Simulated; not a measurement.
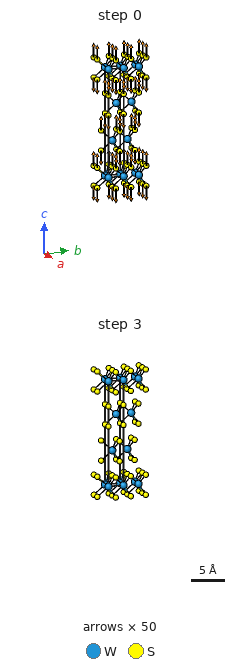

The structure of a crystal of WS2 (set up in R3m) before (top) and after (bottom) a relaxation, at one scale. The orange arrows give the displacements (the part carried along by the change of the cell is left out), 50 times their true length.

The picture is a ball-and-stick view of the conventional cell (3 times the calculation's cell), repeated 1 × 2 × 1 with one cell outlined, seen slightly off an axis. Lengths and directions refer to the drawn axes.

Case: relaxed at 15 GPa.

The calculation used DFT LDA, scalar-relativistic, plane waves, PAW. (plane-wave cutoff 420 eV; k-point mesh 12 × 12 × 12; occupations fixed; target pressure 15 GPa; no spin polarisation; cell and atoms relaxed; force threshold 0.001 eV/Å; at most 60 steps)

Describe what moved and what it gained.

The run was cut off at its time limit before the relaxation converged, so the last structure is only a point on the way. The energy rises by 0.166 eV per cell of the calculation in 2 accepted moves (3 points after the start). With the target pressure of 15 GPa, the enthalpy E + pV changes by −53.7 meV per cell of the calculation. Largest force component: 0.00023 eV/Å at the start, 0.035 eV/Å at the end. Pressure: 8.00 GPa at the start and 15.03 GPa at the end. The line search rejected the trial step at point 1 of the run, counted from 0. The largest moves relative to the cell, 0.047 Å, are those of S atoms. Largest moves by element: S 0.047 Å, W 0.001 Å. Cell: a = b 3.082 → 3.046 Å (−1.2 %), c 16.877 → 16.405 Å (−2.8 %). Volume −5.1 %. Among the contacts that change: W–W 3.082 → 3.046 Å, S–W 2.367 → 2.353 Å. The space group stays R3m (No. 160). The run took 120 s on 1 thread of AMD EPYC 7R43 64-Core Processor (Zen 3), with other jobs on the host, peak memory 0.46 GiB.
